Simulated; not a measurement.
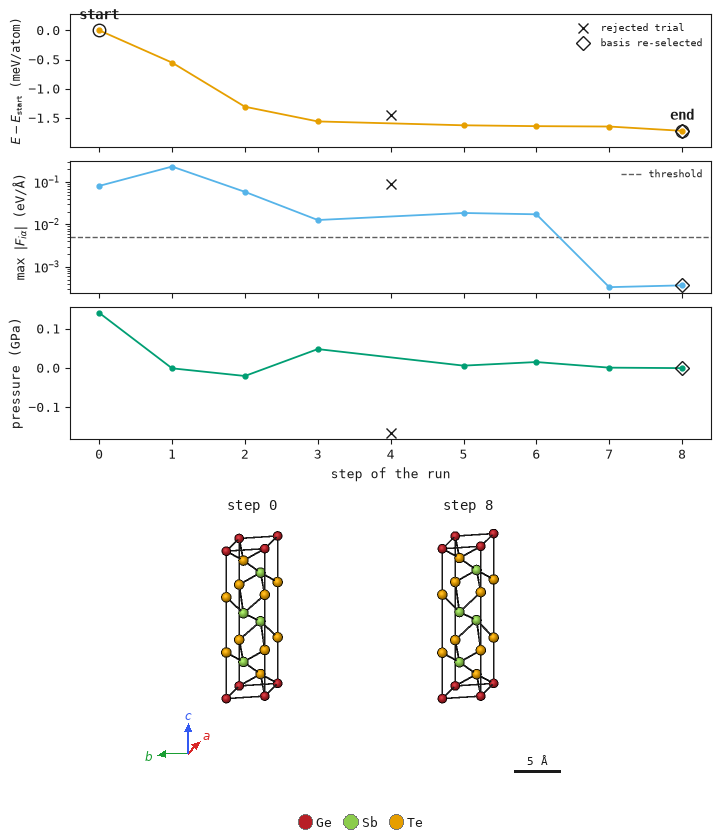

First and last geometry of a relaxation of crystalline GeSb$_{4}$Te$_{4}$ (set up in P-3m1), with the history of the run. The picture is a ball-and-stick view of the cell of the calculation, seen from a free direction.

The calculation used an electronic-structure code, DFT PBE, scalar-relativistic, plane waves, PAW. Settings: plane-wave cutoff 420 eV; k-point mesh 12 × 12 × 2; occupations gaussian; smearing width 0.01 eV; no spin polarisation; cell and atoms relaxed; force threshold 0.005 eV/Å; at most 80 steps.

> Read the history and describe the run.

It converged. The largest moves relative to the cell, 0.12 Å, are those of Te atoms. Largest moves by element: Te 0.12 Å, Sb 0.09 Å. Ge stays in place. The volume changes by +1.4 %, with a = b 4.334 → 4.330 Å (−0.1 %), c 17.367 → 17.649 Å (+1.6 %). Near-neighbour distances that change, for instance: Sb–Te 3.522 → 3.639 Å, Ge–Te 3.028 → 3.015 Å, Sb–Te 3.213 → 3.206 Å. The space group stays P-3m1 (No. 164). The energy falls by 1.7 meV per atom in 6 accepted moves (8 points after the start). The largest force component goes from 0.081 to 0.00036 eV/Å. Pressure: 0.14 GPa at the start and 0.00 GPa at the end. The line search rejected the trial step at point 4 of the run, counted from 0. The SCF was repeated once at an unchanged geometry on a basis and grid sized afresh for the cell, which shifted the energy by 0.1 meV per atom at most. Cost: 74 s on 4 threads of Intel(R) Xeon(R) 6975P-C (Granite Rapids), on a shared host, peak memory 1.3 GiB.

```
step  E − E(0), meV/atom  largest force component, eV/Å  pressure, GPa  volume, Å³/atom                      note
   0                0.00                         0.0814           0.14           31.394                          
   1               -0.55                         0.2338           0.00           31.580                          
   2               -1.31                         0.0590          -0.02           31.653                          
   3               -1.56                         0.0127           0.05           31.700                          
   4               -1.45                         0.0904          -0.17           31.906                  rejected
   5               -1.62                         0.0187           0.01           31.784                          
   6               -1.64                         0.0174           0.02           31.834                          
   7               -1.65                         0.0003           0.00           31.840                          
   8               -1.72                         0.0004           0.00           31.840  same geometry, new basis
```

Limits of the set-up: without a dispersion correction the spacing of layers or molecules that only dispersion holds together is unreliable.
